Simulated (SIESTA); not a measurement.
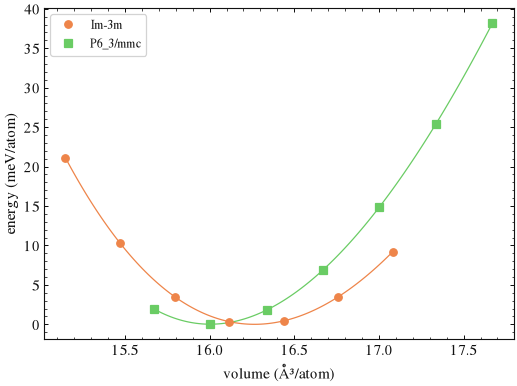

The figure shows the energy against volume, with one curve for each structure, for Al. Each energy curve has its own zero, so the curves don't rank the structures.

How it was computed, with SIESTA 5.4.2: DFT in numerical atomic orbitals with pseudopotentials, no spin polarisation; energies at scaled volumes of the given cell, shape and fractions fixed, counted from the fit's minimum, third-order Birch-Murnaghan fit. Level: LDA.

| setting | value |
| --- | --- |
| occupations | Fermi–Dirac |
| smearing width | 0.05 eV |
| potentials | PseudoDojo 0.4 standard, converted to PSML, two zetas on semicore shells |

Settings that differ: Im-3m: k mesh 12×12×12; P6_3/mmc: k mesh 11×11×6.

Q: Order the curves by fitted equilibrium volume, smallest first.

A: P6_3/mmc 16.003, Im-3m 16.265 Å³/atom.

Q: Order the curves by fitted bulk modulus, smallest first.

A: Im-3m 78.2, P6_3/mmc 86.4 GPa.

Limits of the calculation: mulliken charges mean little with such far-reaching orbitals.

The computed values:

Im-3m:
```
volume (Å³/atom)  energy (meV/atom)
           15.15              21.09
           15.47              10.31
           15.79               3.50
           16.12               0.34
           16.44               0.44
           16.76               3.51
           17.08               9.22
```

P6_3/mmc:
```
volume (Å³/atom)  energy (meV/atom)
           15.67               1.96
           16.00               0.00
           16.34               1.80
           16.67               6.89
           17.00              14.88
           17.34              25.40
           17.67              38.16
```

Of two timed runs behind this (LDA equation of state), the shorter needed 4.1 min of wall time and the longer 7.8 min, on one thread of Arm Neoverse V1. The hosts were shared with other jobs, which can slow a run.
